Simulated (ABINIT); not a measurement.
# Geometry relaxation of Rh (part 3 of 3)

Continued. System: Rh (2 atoms in the cell). Method: Kohn-Sham DFT of a periodic cell, PBEsol, JTH PAW PBE v2.0, no spin polarisation (ABINIT 10.8.3); cutoff 435.38 eV, 11×11×6 k-mesh, fermi-dirac of 0.05 eV. The structure derives from a Materials Project entry.

Geometry of the input (Å; fractional positions):
```
2.7310  0.0000  0.0000
-1.3655  2.3651  0.0000
0.0000  0.0000  4.4285
Rh 0.3333  0.6667  0.2500
Rh 0.6667  0.3333  0.7500
```

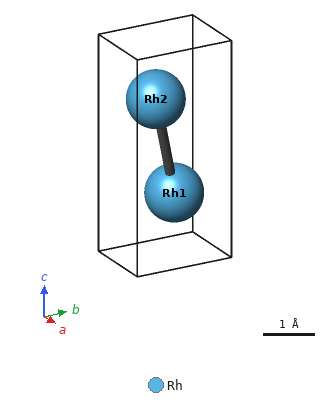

The geometry at step 2 of the log (ball-and-stick view of the cell of the calculation, seen slightly off an axis; atoms are numbered from 1 in the order of the input).

### Trajectory as extended XYZ (Å, eV, eV/Å), 5 frames, from step=0 to step=4
```
2
Lattice="2.7310 0.0000 0.0000 -1.3655 2.3651 0.0000 0.0000 0.0000 4.4285" Properties=species:S:1:pos:R:3:forces:R:3 step=0 energy=-6062.83199
Rh    0.0000    1.5767    1.1071    0.0000   0.0000   0.0000
Rh    1.3655    0.7884    3.3214    0.0000   0.0000   0.0000
2
Lattice="2.6955 0.0000 0.0000 -1.3478 2.3344 0.0000 0.0000 0.0000 4.3655" Properties=species:S:1:pos:R:3:forces:R:3 step=1 energy=-6062.89086
Rh    0.0000    1.5562    1.0914    0.0000   0.0000   0.0000
Rh    1.3478    0.7781    3.2741    0.0000   0.0000   0.0000
2
Lattice="2.6861 0.0000 0.0000 -1.3430 2.3262 0.0000 0.0000 0.0000 4.3455" Properties=species:S:1:pos:R:3:forces:R:3 step=2 energy=-6062.89374
Rh    0.0000    1.5508    1.0864    0.0000   0.0000   0.0000
Rh    1.3430    0.7754    3.2592    0.0000   0.0000   0.0000
2
Lattice="2.6871 0.0000 0.0000 -1.3436 2.3271 0.0000 0.0000 0.0000 4.3456" Properties=species:S:1:pos:R:3:forces:R:3 step=3 energy=-6062.89377
Rh    0.0000    1.5514    1.0864    0.0000   0.0000   0.0000
Rh    1.3436    0.7757    3.2592    0.0000   0.0000   0.0000
2
Lattice="2.6878 0.0000 0.0000 -1.3439 2.3277 0.0000 0.0000 0.0000 4.3445" Properties=species:S:1:pos:R:3:forces:R:3 step=4 energy=-6062.89378
Rh    0.0000    1.5518    1.0861    0.0000   0.0000   0.0000
Rh    1.3439    0.7759    3.2583    0.0000   0.0000   0.0000
```

### Results in brief

- outcome: converged
- space group (tolerance 0.01 Å): P6₃/mmc (194)
- electrons treated: 34
- free energy: −6062.8938 eV
- Fermi energy: 16.620 eV
- gap on the k-point mesh: none (metallic)
- pressure: −0.04 GPa
- final volume: 27.18 Å³
- largest force (length of the vector) at the end: under 0.001 eV/Å
- final cell: a = 2.688 Å, b = 2.688 Å, c = 4.344 Å, α = 90.00°, β = 90.00°, γ = 120.00°
- hardware: 1 thread of Arm Neoverse V1, 24 GiB of memory available, shared host
